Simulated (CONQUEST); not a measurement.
## Sb: 7 runs along one coordinate

System: Sb (1 atom in the cell).
Method: Kohn-Sham DFT of a periodic cell, PBE, PseudoDojo NC PBE, no spin polarisation (CONQUEST 1.3).

The 7 runs differ only in the geometry, by an even scaling of the cell at fixed fractional positions. The structure derives from an entry of the Crystallography Open Database.

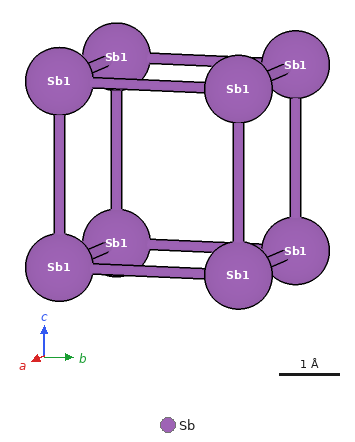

Figure 1. The structure of run 4 (ball-and-stick view of the cell of the calculation, seen slightly off an axis; atoms are numbered from 1 in the order of the input).

### Input of run 4
```
IO.Title Sb
IO.Coordinates coords.dat
IO.FractionalAtomicCoords T
IO.Iprint 2
IO.Iprint_init 1
General.NumberOfSpecies 1
General.PseudopotentialType hamann
AtomMove.TypeOfRun static
AtomMove.FullStress T
Grid.PointsAlongX 32
Grid.PointsAlongY 32
Grid.PointsAlongZ 32
DM.SolutionMethod diagon
Diag.MPMesh T
Diag.GammaCentred T
Diag.MPMeshX 8
Diag.MPMeshY 8
Diag.MPMeshZ 8
Diag.kT 0.00183747
minE.SCTolerance 1e-6
SC.MaxIters 100
IO.AtomChargeOutput T
%block ChemicalSpeciesLabel
1 121.750 Sb
%endblock
```

Command:
```bash
Conquest
```

Lattice vectors (Å) and fractional positions of run 4:
```
   3.160000    0.000000    0.000000
   0.000000    3.160000    0.000000
   0.000000    0.000000    3.160000
Sb  0.000000  0.000000  0.000000
```

Run 6 has the same physical settings and fractional positions; its lattice vectors (Å) are:
```
   3.201584    0.000000    0.000000
   0.000000    3.201584    0.000000
   0.000000    0.000000    3.201584
```

### Results, with one run withheld

```tsv
run	volume per atom (Å³)	free energy per atom, from the lowest run given (meV)	pressure (GPa)
1	29.661	4.52	1.80
2	30.292	0.00	0.39
3	30.923	2.15	−1.20
4	31.554	8.57	−1.93
5	32.186	18.03	−2.92
6	32.817	?	?
7	33.448	45.87	−4.38
```

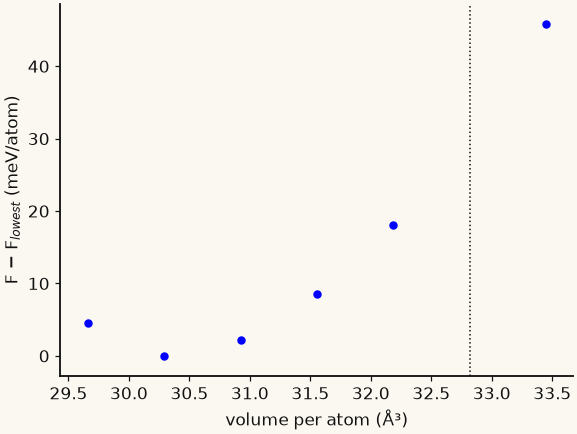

Figure 2. Free energy per atom of the runs given; the dotted line marks run 6.

What should run 6 give?

A cubic polynomial in V^(−2/3) (the Birch–Murnaghan form), fitted to the 6 runs given, misses them by at most 0.30 meV per atom. With x = V^(−2/3) − 0.10068 Å⁻², it reads F = 5.3114 − 5010.5 x + 1.1542e+06 x² + 3.8193e+07 x³ (meV per atom). At run 6 it gives 31.03 meV per atom, and the run itself gives 30.50. The slope of the fit gives a pressure −dF/dV of −3.52 GPa there, and the run prints −3.43 GPa. The two needn't agree exactly: the fit is approximate, and the printed stress carries an error of its own. The fit has its minimum at 30.403 Å³ per atom, where V d²F/dV² gives 68.2 GPa: the bulk modulus at this level, since symmetry fixes the shape and the positions.

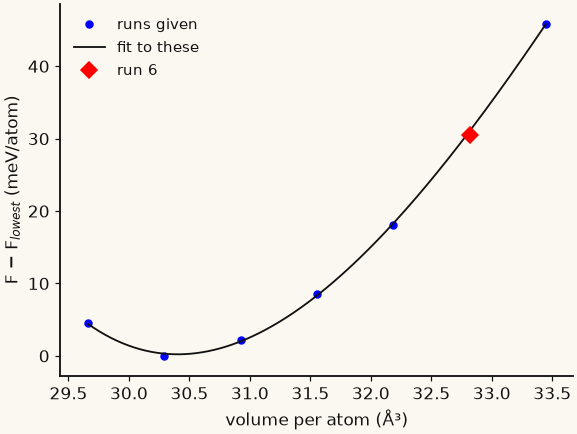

Figure 3. The fit and the withheld run.

### Some lines of the output (run 6)
```
[...]
      Using Fermi-Dirac smearing
          Free Energy (E-TS)               :       -90.942675697735950 Ha
          DFT Total Energy                 :       -90.940927046319104 Ha
          Free Energy (E-TS)               :       -90.941727175141537 Ha
          DFT Total Energy                 :       -90.941330488831767 Ha
          Free Energy (E-TS)               :       -90.941641443902839 Ha
          DFT Total Energy                 :       -90.941370386150169 Ha
          Free Energy (E-TS)               :       -90.941642766974013 Ha
          DFT Total Energy                 :       -90.941370525061132 Ha
          Free Energy (E-TS)               :       -90.941642803832721 Ha
          DFT Total Energy                 :       -90.941370567261856 Ha
      | Free Energy as E-TS      =       -90.941642803832721 Ha
      |* DFT total energy        =       -90.941370567261856 Ha
    force: Average pressure:     -3.43063707 GPa
```

Notes: With a small basis of atomic orbitals these values can differ much from converged plane-wave results.

Run times: 7 timed runs behind this (PBE equation of state) took 20 to 31 s of wall time each (median 24 s), on one thread of Intel Xeon Platinum 8375C (Ice Lake). The hosts were shared, so the times are rough.
